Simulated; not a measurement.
**Geometry relaxation, with input and output: C$_{9}$H (part 2 of 3)**

Continued. System: C$_{9}$H (slab, 10 atoms in the cell). Method: DFT PBE+D3(BJ), scalar-relativistic, plane waves, PAW, no spin polarisation; cutoff 420 eV, 12×12×1 k-mesh, Gaussian smearing of 0.1 eV. The structure derives from a Materials Project entry. The input holds or restrains some coordinates. It belongs to a series of runs on one base structure; here: CH put at a top C site.

Geometry of the input (Å; fractional positions):
```
2.4655  0.0000  0.0000
-1.2328  2.1341  0.0000
0.0000  0.0000  30.2985
C  0.0833  0.1666  0.2805
C  0.4167  0.8334  0.2805
C  0.5833  0.1666  0.3927
C  0.9167  0.8334  0.3927
C  0.0833  0.1666  0.5049
C  0.4167  0.8334  0.5049
C  0.5833  0.1666  0.6171
C  0.9167  0.8334  0.6171
C  0.5833  0.1666  0.6673
H  0.5833  0.1666  0.7036
```

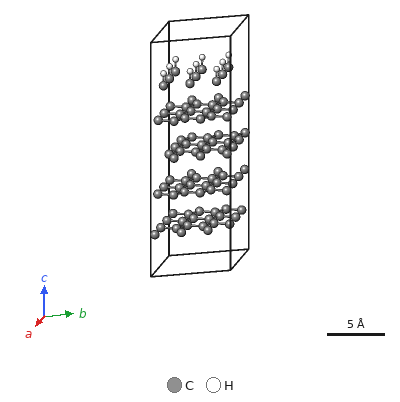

**Figure 1.** The geometry at step 17 of the log (ball-and-stick view of the 3 × 3 repeat of the cell, with the vacuum cut short, seen slightly off an axis).

## Log, continued
```
relax step   4: F+E_penalty+E_count = -2270.39078975 eV  Δ(F+E_penalty+E_count) = -1.472e-1 eV  max|allowed force component| = 3.071e-1 eV/Å  Δτ_max = 0.2000 Å  (10 SCF iters, dr2 threshold 1.00e-4 eV, accepted)
SCF 5 converged in 11 iterations: F = -2270.409939 eV  dr2 = 6.97e-8
relax step   5: F+E_penalty+E_count = -2270.40993944 eV  Δ(F+E_penalty+E_count) = -1.915e-2 eV  max|allowed force component| = 2.609e-1 eV/Å  Δτ_max = 0.0701 Å  (11 SCF iters, dr2 threshold 5.89e-6 eV, accepted)
SCF 6 converged in 11 iterations: F = -2270.417407 eV  dr2 = 4.16e-8
relax step   6: F+E_penalty+E_count = -2270.41740661 eV  Δ(F+E_penalty+E_count) = -7.467e-3 eV  max|allowed force component| = 3.825e-1 eV/Å  Δτ_max = 0.0627 Å  (11 SCF iters, dr2 threshold 4.25e-6 eV, accepted)
SCF 7 converged in 8 iterations: F = -2270.462965 eV  dr2 = 2.01e-5
relax step   7: F+E_penalty+E_count = -2270.46296506 eV  Δ(F+E_penalty+E_count) = -4.556e-2 eV  max|allowed force component| = 6.438e-1 eV/Å  Δτ_max = 0.1925 Å  (8 SCF iters, dr2 threshold 1.00e-4 eV, accepted)
SCF 8 converged in 8 iterations: F = -2270.516147 eV  dr2 = 7.07e-6
relax step   8: F+E_penalty+E_count = -2270.51614668 eV  Δ(F+E_penalty+E_count) = -5.318e-2 eV  max|allowed force component| = 1.268e0 eV/Å  Δτ_max = 0.1981 Å  (8 SCF iters, dr2 threshold 1.00e-4 eV, accepted)
SCF 9 converged in 10 iterations: F = -2270.645836 eV  dr2 = 2.58e-5
relax step   9: F+E_penalty+E_count = -2270.64583603 eV  Δ(F+E_penalty+E_count) = -1.297e-1 eV  max|allowed force component| = 1.568e0 eV/Å  Δτ_max = 0.1986 Å  (10 SCF iters, dr2 threshold 1.00e-4 eV, accepted)
SCF 10 converged in 8 iterations: F = -2270.852351 eV  dr2 = 1.73e-5
relax step  10: F+E_penalty+E_count = -2270.85235118 eV  Δ(F+E_penalty+E_count) = -2.065e-1 eV  max|allowed force component| = 1.131e0 eV/Å  Δτ_max = 0.1987 Å  (8 SCF iters, dr2 threshold 1.00e-4 eV, accepted)
SCF 11 converged in 8 iterations: F = -2271.087781 eV  dr2 = 5.08e-6
relax step  11: F+E_penalty+E_count = -2271.08778103 eV  Δ(F+E_penalty+E_count) = -2.354e-1 eV  max|allowed force component| = 6.156e-1 eV/Å  Δτ_max = 0.1946 Å  (8 SCF iters, dr2 threshold 1.00e-4 eV, accepted)
SCF 12 converged in 7 iterations: F = -2271.189377 eV  dr2 = 4.53e-5
relax step  12: F+E_penalty+E_count = -2271.18937694 eV  Δ(F+E_penalty+E_count) = -1.016e-1 eV  max|allowed force component| = 2.458e-1 eV/Å  Δτ_max = 0.2000 Å  (7 SCF iters, dr2 threshold 1.00e-4 eV, accepted)
SCF 13 converged in 12 iterations: F = -2271.217866 eV  dr2 = 7.61e-10
relax step  13: F+E_penalty+E_count = -2271.21786607 eV  Δ(F+E_penalty+E_count) = -2.849e-2 eV  max|allowed force component| = 4.261e-2 eV/Å  Δτ_max = 0.1849 Å  (12 SCF iters, dr2 threshold 9.63e-6 eV, accepted)
SCF 14 converged in 11 iterations: F = -2271.224564 eV  dr2 = 1.11e-9
relax step  14: F+E_penalty+E_count = -2271.22456405 eV  Δ(F+E_penalty+E_count) = -6.698e-3 eV  max|allowed force component| = 1.401e-2 eV/Å  Δτ_max = 0.1014 Å  (11 SCF iters, accepted)
SCF 15 converged in 13 iterations: F = -2271.229000 eV  dr2 = 1.31e-11
relax step  15: F+E_penalty+E_count = -2271.22900038 eV  Δ(F+E_penalty+E_count) = -4.436e-3 eV  max|allowed force component| = 3.787e-2 eV/Å  Δτ_max = 0.1872 Å  (13 SCF iters, accepted)
SCF 16 converged in 11 iterations: F = -2271.229919 eV  dr2 = 2.50e-10
relax step  16: F+E_penalty+E_count = -2271.22991864 eV  Δ(F+E_penalty+E_count) = -9.183e-4 eV  max|allowed force component| = 2.437e-2 eV/Å  Δτ_max = 0.0697 Å  (11 SCF iters, accepted)
SCF 17 converged in 11 iterations: F = -2271.230218 eV  dr2 = 1.80e-10
relax step  17: F+E_penalty+E_count = -2271.23021804 eV  Δ(F+E_penalty+E_count) = -2.994e-4 eV  max|allowed force component| = 2.287e-2 eV/Å  Δτ_max = 0.0699 Å  (11 SCF iters, accepted)
SCF 18 converged in 9 iterations: F = -2271.230381 eV  dr2 = 1.40e-8
relax step  18: F+E_penalty+E_count = -2271.23038145 eV  Δ(F+E_penalty+E_count) = -1.634e-4 eV  max|allowed force component| = 4.455e-2 eV/Å  Δτ_max = 0.0767 Å  (9 SCF iters, accepted)
SCF 19 converged in 9 iterations: F = -2271.230705 eV  dr2 = 6.83e-9
relax step  19: F+E_penalty+E_count = -2271.23070523 eV  Δ(F+E_penalty+E_count) = -3.238e-4 eV  max|allowed force component| = 1.724e-2 eV/Å  Δτ_max = 0.0361 Å  (9 SCF iters, dr2 threshold 1.75e-6 eV, accepted)
iter 1 solved again at ethr=1.97e-11 eV; its pass at ethr=3.10e-3 eV (dr2=7.30e-9 eV) is discarded
SCF iter   1: F=—  HF=-2271.230696 eV  |F-HF|=—  |Δ(HF+E_count)|=         —  Δρ=1.76e-6  dr2=7.13e-9  ethr=1.97e-11  p=0.005 e·Å  D=5.15e-3 V/Å  ΔV_dip=-0.16 eV  dr2_dipole=5.18e-10  V_vac-E_F(+/−)=4.13/4.29 eV  ⟨swp⟩=1.2  Hψ=3534  notcnv=0
efield: sawtooth ramp at fractional position 0.9721 (handed on by an earlier solve), width 0.0400; the density the first Hamiltonian is built on has a dipole p = 0.005 e·Å; the dipole correction subtracts the counter field D = 5.15e-3 V/Å, which shifts the + side's vacuum level by -0.16 eV against the − side's; the planar-averaged density in the ramp window peaks in size at 3.3e-6 e/Å³
preconditioner: auto → LDOS  [metal: Δε(μ)=0.043 eV  Ē_g=14.312 eV  σ=0.100 eV  W_gap=0.24  n_scr=20 (ndim 8)  ℏωp=17.9 eV  f_vac=0.431  D(μ)=1.14/eV (n_scr^D=10)  β→1.0]
SCF iter   2: F=-2271.230705 eV  HF=-2271.230705 eV  |F-HF|=2.99e-9  |Δ(HF+E_count)|=   9.65e-6  Δρ=1.51e-6  dr2=6.21e-9  ethr=1.93e-11  p=0.005 e·Å  D=5.15e-3 V/Å  ΔV_dip=-0.16 eV  dr2_dipole=8.41e-11  V_vac-E_F(+/−)=4.13/4.29 eV  ⟨swp⟩=11.5  Hψ=8352  notcnv=0
SCF 20 converged in 2 iterations: F = -2271.230705 eV  dr2 = 6.21e-9
relax step  20: F+E_penalty+E_count = -2271.23070524 eV  Δ(F+E_penalty+E_count) = -1.085e-9 eV  max|allowed force component| = 1.724e-2 eV/Å  Δτ_max = 0.0000 Å  (2 SCF iters, accepted)
WARN: The output density's exchange-correlation potential varies sharply where the density is thin. Do not read a vacuum level from v_tot or v_xc, or from such a field of the output density. On a cell that repeats whose density bears no net charge and no dipole along the vacuum's axis use v_es (v_loc + v_h of the components); under efield.dipole_correction with no amplitude use v_es + v_field, which holds any external_charges[].barrier, or the levels of the report's work_function block, which leave it out; under a non-zero efield.amplitude the vacuum is tilted and has no level; on a cell that repeats and bears such a dipole with no correction it is tilted too, and efield.dipole_correction with no amplitude gives each side of its ramp a level where efield: is served; in a cell that repeats whose density bears a net charge (total_charge, or a fill off its count) it is curved and has none; of a slab under crystal.periodic whose density bears no net charge use v_es, which has a level on each side, short of where the two are joined; of another it falls or rises all the way out and has none; of a slab beside external_charges read slab_vacuum_level instead, which it has where they leave it neutral. The grid or the basis barely resolves most such structure, and the values can differ between equally converged runs; as a rule a tighter scf.convergence.dr2_threshold does not remove it. Where the density itself ripples (under the LDA too) a higher basis.ecutwfc lessens it. The files hold the spikes' plane waves up to the density's cutoff. Files: v_tot_of_output_density and the like, and their columns of v_z.tsv (output.write_potential); v_xc_of_output_density and the like, and their columns of v_comp_z.tsv (output.write_potential_components). Measured: with its Gaussian average of σ = 0.25 Å subtracted twice, the exchange-correlation potential is over 0.1 eV at 6 of the grid points where the equally averaged density (valence and model cores) is under 1e-3 e/Å³, and 0.163 eV at the most among them, at an averaged density of 4.8e-8 e/Å³. The input density's (outcome.potential() and, of a run that writes arrays, v_tot and v_xc) is over 0.1 eV, so measured, at 9 points of its own thin density, 0.177 eV at the most. See output.write_potential in the manual, Limitations
SCF converged after 2 iterations
Free energy (F): -2271.230705 eV
Harris-Foulkes:  -2271.230705 eV  (|F-HF|=2.99e-9)
Internal energy: -2271.224993 eV  (E = F + TS)
E sigma→0 (E₀):  -2271.227849 eV
Entropy (-TS):   -0.005713 eV (-0.571 meV/atom)
Fermi energy:    1.241166 eV
Dipole field:    D = 0.005161 V/Å  (p = 0.004547 e·Å, saw-weighted, corrected)
Work function:   Φ+ = 4.1322 eV   Φ− = 4.2886 eV
Levels:          The Fermi level and band energies are counted from a zero that moves with the ramp; work functions are not
--- Per-component energies (eV) ---
  E_band       = -264.294290
  E_kinetic    = 816.740300
  E_local      = -28376.402508  (includes V_loc(G=0)·N_el)
  E_nonlocal   = 247.991778
  E_hartree    = 13824.173565
  E_xc         = -437.161228
  E_vxc        = -541.314810  (∫ρ·V_xc dr)
  E_paw        = -892.884453  (= ΣΔE_a)
  E_vpaw       = -59.690762  (= ΣTr[D̂ρ^β])
  E_aug_tail   = -0.001283  (compensation charges beyond the density's cutoff)
  E_efield     = 0.000012  (sawtooth field / dipole correction)
  E_vefield    = 0.033001  (∫n·V_field dr)
  E_ewald      = 12547.646635
  E_disp       = -1.327811  (pairwise vdW)
  E_smearing   = -0.005713  (= −TS)
  E_closure    = 0.000000  (closes the sum)
  Σ components = -2271.230705   (vs F -2271.230705, Δ=0.00e0)
--- Forces (eV/Å), atoms counted from 1 ---
  atom   1  C      0.00000000    -0.00571415    -0.00099875
  atom   2  C      0.00000000     0.00823308     0.00316490
  atom   3  C      0.00000000     0.00508265    -0.01321604
  atom   4  C      0.00000000    -0.00600751     0.01631388
  atom   5  C      0.00000000     0.00575762    -0.00585054
  atom   6  C      0.00000000    -0.00791815     0.00625580
  atom   7  C      0.00000000     0.00523573    -0.00670069
  atom   8  C      0.00000000    -0.00654180     0.00134174
  atom   9  C      0.00000000    -0.00458182     0.01694530
  atom  10  H      0.00000000     0.00645774    -0.01724130
  max |Σ_I F_I| component: 1.43e-5 eV/Å
--- Band table (eV; the first three rows and the last of 43) ---
  k-point 0: bands = ["-18.3202", "-18.2042", "-18.0812", "-17.3158", "-11.7693", "-6.9554", "-6.3940", "-5.7586", "-5.1883", "-3.1598", "-1.7783", "-1.7702", "-1.7243", "-1.7177", "-1.6419", "-1.6306", "-0.8616", "-0.8394", "4.2719", "4.8267", "5.6980", "6.2941", "6.5942", "6.9991", "7.0045", "7.7592", "8.0415", "9.5289", "9.5954"]
  k-point 1: bands = ["-18.1552", "-18.0401", "-17.9178", "-17.1519", "-11.6038", "-6.7554", "-6.1968", "-5.5653", "-4.9975", "-3.0131", "-2.4227", "-2.3699", "-2.2821", "-2.1184", "-2.0643", "-1.9811", "-1.4909", "-1.2002", "4.4775", "5.0481", "5.9221", "6.4166", "6.5088", "6.8133", "6.8451", "7.9672", "8.2444", "9.6484", "9.6973"]
  k-point 2: bands = ["-17.6622", "-17.5496", "-17.4293", "-16.6620", "-11.1164", "-6.1600", "-5.6105", "-4.9911", "-4.4324", "-4.0650", "-4.0096", "-3.9200", "-3.1296", "-2.9143", "-2.8601", "-2.7756", "-2.5915", "-1.9933", "4.8584", "5.1903", "5.7117", "6.4475", "6.5940", "7.1100", "7.4672", "8.5772", "8.8427", "9.5719", "9.6762"]
  k-point 42: bands = ["-14.0161", "-13.9243", "-13.8170", "-13.0406", "-9.2868", "-9.2058", "-9.1286", "-8.3407", "-8.1072", "-7.7105", "-7.6418", "-7.5572", "-6.7637", "-1.9049", "-1.4799", "-1.1304", "-0.9399", "-0.2705", "1.1019", "2.3742", "3.8059", "4.1676", "4.4260", "5.0727", "9.4503", "10.6568", "11.2977", "11.7826", "12.0419"]
--- Relaxed structure (20 steps of the walk, 20 accepted, 0 SCFs on fresh bases) ---
  F+E_penalty+E_count = -2271.23070524 eV   max|allowed force component| = 1.724e-2 eV/Å
  atoms:
    - { symbol: C, position: [0.08331017935000004, 0.16662035870000003, 0.2805417831] }
    - { symbol: C, position: [0.41668982065000004, 0.8333796413000001, 0.2805417831] }
    - { symbol: C, position: [0.58331017935, 0.16662035870000003, 0.3927430896] }
    - { symbol: C, position: [0.91668982065, 0.8333796413000001, 0.3927430896] }
    - { symbol: C, position: [-0.08614406420515877, -0.1722881284103176, 0.5042991790711316] }
    - { symbol: C, position: [0.24726138136344863, 0.49452276272689727, 0.5042823675300808] }
    - { symbol: C, position: [0.5798603768394548, 0.1597207536789096, 0.6163970460537525] }
    - { symbol: C, position: [0.913350622618571, 0.8267012452371422, 0.6163685341946326] }
    - { symbol: C, position: [0.7158222069094099, 0.43164441381881974, 0.7214601102558855] }
    - { symbol: H, position: [0.7151018155749026, 0.4302036311498052, 0.7585317974245298] }
```

## Trajectory as extended XYZ (Å, eV, eV/Å), 10 of the 20 frames kept, from step=1 to step=20
```
10
Lattice="2.4655 0.0000 0.0000 -1.2328 2.1341 0.0000 0.0000 0.0000 30.2985" Properties=species:S:1:pos:R:3:forces:R:3 step=1 energy=-2269.25010
C     0.0000    0.3556    8.5000    0.0000  -0.0210   0.0023
C     0.0000    1.7786    8.5000    0.0000   0.0210   0.0023
C     1.2328    0.3556   11.8995    0.0000   0.0375  -0.0016
C     1.2328    1.7786   11.8995    0.0000  -0.0375  -0.0021
C     0.0000    0.3556   15.2990    0.0000   0.0226   0.0244
C     0.0000    1.7786   15.2990    0.0000  -0.0204   0.0110
C     1.2328    0.3556   18.6985    0.0000  -0.0008   1.3805
C     1.2328    1.7786   18.6985    0.0000   0.0025  -4.0765
C     1.2328    0.3556   20.2185    0.0000  -0.0045   2.3547
H     1.2328    0.3556   21.3185    0.0000   0.0005   0.3050
10
Lattice="2.4655 0.0000 0.0000 -1.2328 2.1341 0.0000 0.0000 0.0000 30.2985" Properties=species:S:1:pos:R:3:forces:R:3 step=3 energy=-2270.24358
C     0.0000    0.3556    8.5000    0.0000  -0.0126   0.0020
C     0.0000    1.7786    8.5000    0.0000   0.0121   0.0013
C     1.2328    0.3556   11.8995    0.0000  -0.0002   0.0246
C     1.2328    1.7786   11.8995    0.0000  -0.0001   0.0201
C     0.0000    0.3724   15.5404    0.0000  -0.0385  -0.1257
C     0.0000    1.7949   15.5385    0.0000  -0.0120  -0.2440
C     1.2328    0.3481   18.5651    0.0000   0.0028   0.8605
C     1.2328    1.7714   18.3198    0.0000   0.0870  -1.4547
C     1.2328    0.3469   20.2164    0.0000  -0.0286   0.8968
H     1.2328    0.3467   21.3278    0.0000  -0.0100   0.0194
10
Lattice="2.4655 0.0000 0.0000 -1.2328 2.1341 0.0000 0.0000 0.0000 30.2985" Properties=species:S:1:pos:R:3:forces:R:3 step=5 energy=-2270.40994
C     0.0000    0.3556    8.5000    0.0000  -0.0147   0.0008
C     0.0000    1.7786    8.5000    0.0000   0.0148   0.0010
C     1.2328    0.3556   11.8995    0.0000   0.0046   0.0032
C     1.2328    1.7786   11.8995    0.0000  -0.0036   0.0058
C     0.0000    0.2541   15.3267    0.0000  -0.0058   0.0406
C     0.0000    1.6775   15.3281    0.0000  -0.0156  -0.0980
C     1.2328    0.4133   18.7315    0.0000   0.0159  -0.2609
C     1.2328    1.8374   18.4368    0.0000   0.0016   0.0377
C     1.2328    0.4020   20.4785    0.0000   0.0064   0.1001
H     1.2328    0.3974   21.5843    0.0000  -0.0037   0.1696
10
Lattice="2.4655 0.0000 0.0000 -1.2328 2.1341 0.0000 0.0000 0.0000 30.2985" Properties=species:S:1:pos:R:3:forces:R:3 step=7 energy=-2270.46297
C     0.0000    0.3556    8.5000    0.0000  -0.0003  -0.0019
C     0.0000    1.7786    8.5000    0.0000   0.0018   0.0005
C     1.2328    0.3556   11.8995    0.0000   0.0068  -0.0490
C     1.2328    1.7786   11.8995    0.0000  -0.0013  -0.0287
C     0.0000    0.1177   15.1198    0.0000  -0.0015  -0.0413
C     0.0000    1.5408   15.1132    0.0000  -0.0097   0.1432
C     1.2328    0.4758   18.7260    0.0000  -0.0015  -0.6438
C     1.2328    1.8989   18.4820    0.0000   0.0047   0.0958
C     1.2328    0.4657   20.5905    0.0000  -0.0027   0.2673
H     1.2328    0.4565   21.6972    0.0000   0.0039   0.2572
10
Lattice="2.4655 0.0000 0.0000 -1.2328 2.1341 0.0000 0.0000 0.0000 30.2985" Properties=species:S:1:pos:R:3:forces:R:3 step=9 energy=-2270.64584
C     0.0000    0.3556    8.5000    0.0000   0.0046  -0.0031
C     0.0000    1.7786    8.5000    0.0000  -0.0012   0.0030
C     1.2328    0.3556   11.8995    0.0000   0.0074  -0.1375
C     1.2328    1.7786   11.8995    0.0000   0.0005  -0.0768
C     0.0000   -0.2352   14.9498    0.0000  -0.0153  -0.1622
C     0.0000    1.1876   14.9330    0.0000   0.0063   0.4269
C     1.2328    0.6364   18.7154    0.0000  -0.0073  -1.5683
C     1.2328    2.0585   18.5497    0.0000   0.0229   0.4616
C     1.2328    0.6189   20.8239    0.0000  -0.0380   1.0915
H     1.2328    0.5976   21.9457    0.0000   0.0202  -0.0355
10
Lattice="2.4655 0.0000 0.0000 -1.2328 2.1341 0.0000 0.0000 0.0000 30.2985" Properties=species:S:1:pos:R:3:forces:R:3 step=12 energy=-2271.18938
C     0.0000    0.3556    8.5000    0.0000  -0.0032  -0.0016
C     0.0000    1.7786    8.5000    0.0000   0.0060   0.0032
C     1.2328    0.3556   11.8995    0.0000  -0.0021  -0.1071
C     1.2328    1.7786   11.8995    0.0000  -0.0115  -0.0530
C     0.0000   -0.5165   14.9951    0.0000   0.0193   0.0246
C     0.0000    0.9062   14.9929    0.0000   0.0111   0.1301
C     1.2328    0.8064   18.4226    0.0000  -0.0407   0.0231
C     1.2328    2.2285   18.4224    0.0000   0.0234  -0.1490
C     1.2328    0.7299   21.3649    0.0000  -0.0147   0.2458
H     1.2328    0.7232   22.4914    0.0000   0.0126  -0.1138
10
Lattice="2.4655 0.0000 0.0000 -1.2328 2.1341 0.0000 0.0000 0.0000 30.2985" Properties=species:S:1:pos:R:3:forces:R:3 step=14 energy=-2271.22456
C     0.0000    0.3556    8.5000    0.0000  -0.0080  -0.0015
C     0.0000    1.7786    8.5000    0.0000   0.0109   0.0034
C     1.2328    0.3556   11.8995    0.0000   0.0029  -0.0396
C     1.2328    1.7786   11.8995    0.0000  -0.0033  -0.0007
C     0.0000   -0.3595   15.1674    0.0000   0.0068   0.0057
C     0.0000    1.0633   15.1673    0.0000   0.0060   0.0060
C     1.2328    0.6534   18.4910    0.0000  -0.0140   0.0095
C     1.2328    2.0765   18.4887    0.0000  -0.0038  -0.0006
C     1.2328    0.7441   21.6341    0.0000  -0.0002   0.0069
H     1.2328    0.7431   22.7562    0.0000   0.0029   0.0109
10
Lattice="2.4655 0.0000 0.0000 -1.2328 2.1341 0.0000 0.0000 0.0000 30.2985" Properties=species:S:1:pos:R:3:forces:R:3 step=16 energy=-2271.22992
C     0.0000    0.3556    8.5000    0.0000  -0.0041  -0.0012
C     0.0000    1.7786    8.5000    0.0000   0.0067   0.0032
C     1.2328    0.3556   11.8995    0.0000   0.0041  -0.0171
C     1.2328    1.7786   11.8995    0.0000  -0.0025   0.0142
C     0.0000   -0.2810   15.2607    0.0000  -0.0003   0.0147
C     0.0000    1.1420   15.2615    0.0000  -0.0039  -0.0200
C     1.2328    0.4454   18.6216    0.0000   0.0210   0.0088
C     1.2328    1.8691   18.6205    0.0000  -0.0244   0.0005
C     1.2328    0.8263   21.8182    0.0000  -0.0019  -0.0155
H     1.2328    0.8241   22.9403    0.0000   0.0052   0.0125
10
Lattice="2.4655 0.0000 0.0000 -1.2328 2.1341 0.0000 0.0000 0.0000 30.2985" Properties=species:S:1:pos:R:3:forces:R:3 step=18 energy=-2271.23038
C     0.0000    0.3556    8.5000    0.0000  -0.0054  -0.0009
C     0.0000    1.7786    8.5000    0.0000   0.0078   0.0032
C     1.2328    0.3556   11.8995    0.0000   0.0052  -0.0091
C     1.2328    1.7786   11.8995    0.0000  -0.0061   0.0187
C     0.0000   -0.3698   15.3026    0.0000   0.0096  -0.0213
C     0.0000    1.0533   15.3013    0.0000  -0.0120   0.0164
C     1.2328    0.3271   18.7031    0.0000   0.0083   0.0069
C     1.2328    1.7506   18.7032    0.0000  -0.0091  -0.0116
C     1.2328    0.9333   21.8932    0.0000  -0.0177   0.0422
H     1.2328    0.9236   23.0173    0.0000   0.0193  -0.0445
10
Lattice="2.4655 0.0000 0.0000 -1.2328 2.1341 0.0000 0.0000 0.0000 30.2985" Properties=species:S:1:pos:R:3:forces:R:3 step=20 energy=-2271.23070
C     0.0000    0.3556    8.5000    0.0000  -0.0057  -0.0010
C     0.0000    1.7786    8.5000    0.0000   0.0082   0.0032
C     1.2328    0.3556   11.8995    0.0000   0.0051  -0.0132
C     1.2328    1.7786   11.8995    0.0000  -0.0060   0.0163
C     0.0000   -0.3677   15.2795    0.0000   0.0058  -0.0059
C     0.0000    1.0554   15.2790    0.0000  -0.0079   0.0063
C     1.2328    0.3409   18.6759    0.0000   0.0052  -0.0067
C     1.2328    1.7643   18.6751    0.0000  -0.0065   0.0013
C     1.2328    0.9212   21.8592    0.0000  -0.0046   0.0169
H     1.2328    0.9181   22.9824    0.0000   0.0065  -0.0172
```

Timing: the PBE+D3(BJ) relaxation behind this (10 atoms in its input) took 4.1 min of wall time on 2 threads of Intel Xeon Platinum 8259CL (Skylake/Cascade Lake), with a peak memory of 0.62 GiB. Launch command: `dft run input.yaml --threads 2 --pin off --max-ram 5120MiB --backend cpu --events-out ev --progress --plain --runs-dir out`. The host was shared, and the program was a development build.
